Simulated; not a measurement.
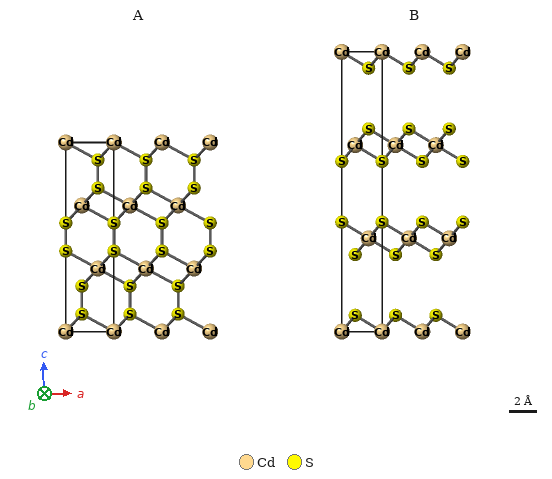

Two geometries of solid CdS2 (a generated structure, set up in R-3m) (coarse preliminary run), drawn at one scale. One is the start of a relaxation, the other its converged end. Style: ball-and-stick. Shown: the conventional cell (3 times the calculation's cell), repeated 3 × 1 × 1 with one cell outlined, along the b axis. Lengths and directions refer to the drawn axes.

All numbers below come from DFT PBE, scalar-relativistic, plane waves, PAW. Set-up: plane-wave cutoff 420 eV; k-point mesh 6 × 6 × 6; occupations gaussian; smearing width 0.1 eV; no spin polarisation; cell and atoms relaxed; force threshold 0.05 eV/Å; at most 60 steps.

Which of the two is the end point?

Structure A is the relaxed one. Case: Ni → Cd on all its sites, cell and atoms relaxed. The largest moves relative to the cell, 0.48 Å, are those of S atoms. Cd stays in place. Cell: a = b 3.479 → 4.155 Å (+19.4 %), c 20.905 → 14.135 Å (−32.4 %). Volume −3.6 %. Near-neighbour distances that change, for instance: S–S 4.538 → 2.101 Å, Cd–S 2.348 → 2.731 Å. New bonds form: S–S (4.54 → 2.10 Å). Bond angles that change, for instance: Cd–S–Cd 95.6° → 99.1°, S–Cd–S 95.6° → 99.1°, S–Cd–S 84.4° → 80.9°. The space group stays R-3m (No. 166). Over 12 accepted moves (14 points after the start) the energy falls by 1122 meV per atom. Largest force component: 4 eV/Å at the start, 0.012 eV/Å at the end. Pressure: 23.96 GPa at the start and 0.24 GPa at the end. The SCF was repeated twice at an unchanged geometry on a basis and grid sized afresh for the cell, which shifted the energy by 10.5 meV per atom at most. The run took about 22 core-seconds on a shared host.
